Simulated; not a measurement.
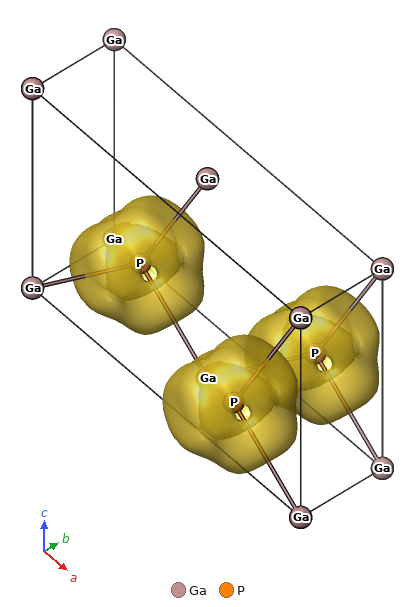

*GaP. Isosurface of the ELF at 0.7 (yellow), seen slightly off an axis. Core shells and regions of very low density are left out. Sticks mark near contacts.*

Space group Cm; changed on purpose from its base cell (atom 2 (P) moved by (-0.150, +0.000) A along [1 1 0] and z); not relaxed (largest force 1.6 eV/Å).

All numbers below come from an electronic-structure code, DFT r2SCAN, scalar-relativistic, plane waves, PAW.

Core electrons are frozen (PAW), and the valence fields are smoothed inside the atomic spheres.

```
Ga P
1.0
     2.72525    2.72525    5.45050
    -2.72525    2.72525    0.00000
    -2.72525   -2.72525    0.00000
Ga P
2 2
Direct
  0.00000 0.00000 0.00000
  0.50000 0.50000 0.00000
  0.25000 0.50000 0.28892
  0.75000 0.00000 0.28892
```

Q: Where are the electrons localised?

A: The surface consists of two regions on P in which the atom's valence shell and bonds are merged, counted in one cell of 4 atoms. Any copies at cell faces, edges or corners count once. Along the contacts the grid gives the following. Ga–P (2.24 Å): the ELF peaks at about 0.90 in the valence shell of P, 0.8 Å from its nucleus, and is about 0.80 at the midpoint. Ga–P (2.36 Å): the ELF peaks at about 0.90 in the valence shell of P, 0.9 Å from its nucleus, and is about 0.80 at the midpoint.

The r2SCAN single point behind this (2 atoms in its input) took 35 s of wall time on one thread of Intel Xeon at 2.5 GHz (Skylake/Cascade Lake), with a peak memory of 0.54 GiB. Command: `dft run input.yaml --threads 1 --pin off --max-ram 2560MiB --backend cpu --events-out ev --progress --plain --runs-dir out`. The host was shared, so the time is rough. The program was a development build.
